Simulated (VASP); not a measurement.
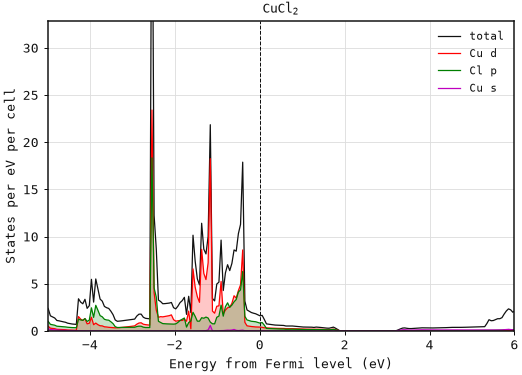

Density of states. Energies are counted from the Fermi level. The partial curves are projected inside the PAW spheres; the rest of the total lies in parts that aren't drawn and between the spheres.

System: CuCl₂, space group I4/mmm (No. 139), 3 atoms in the primitive cell; a = 4.510 Å, c = 13.720 Å (tetragonal axes).

Computed with VASP 6.6.1: PBE, VASP PAW PBE potentials, release 64 (Cu, Cl), no spin polarisation, no spin-orbit coupling, 8×8×8 k mesh in the self-consistent step, 520 eV cutoff, Gaussian smearing of 0.02 eV.

**Metal or insulator, and how many states lie at the Fermi level?**

It is a metal. The density of states is about 1.6 per eV and cell at the Fermi level (mean within 0.1 eV) and changes fast nearby: within 0.3 eV it runs from 0.67 to 2.2 per eV and cell.

The density of states was taken on a 12×12×12 mesh with the tetrahedron method. An odd number of electrons without spin polarisation forces a metal; a magnetic or distorted state may lie lower. The run has no spin polarisation, though such a crystal can be magnetic. Semilocal functionals often make such compounds metallic where correlation or magnetic order opens a gap, which also shifts bond lengths. Most measured crystals of this composition in the Crystallography Open Database have another space group (No. 12).

Cost: the VASP run behind this (3 atoms in its input) took 11 min of wall time on one MPI rank of Intel Xeon Platinum 8259CL (Skylake/Cascade Lake). Launch command: `mpirun -np 1 vasp_std > vasp.out`. The host was shared with other jobs.
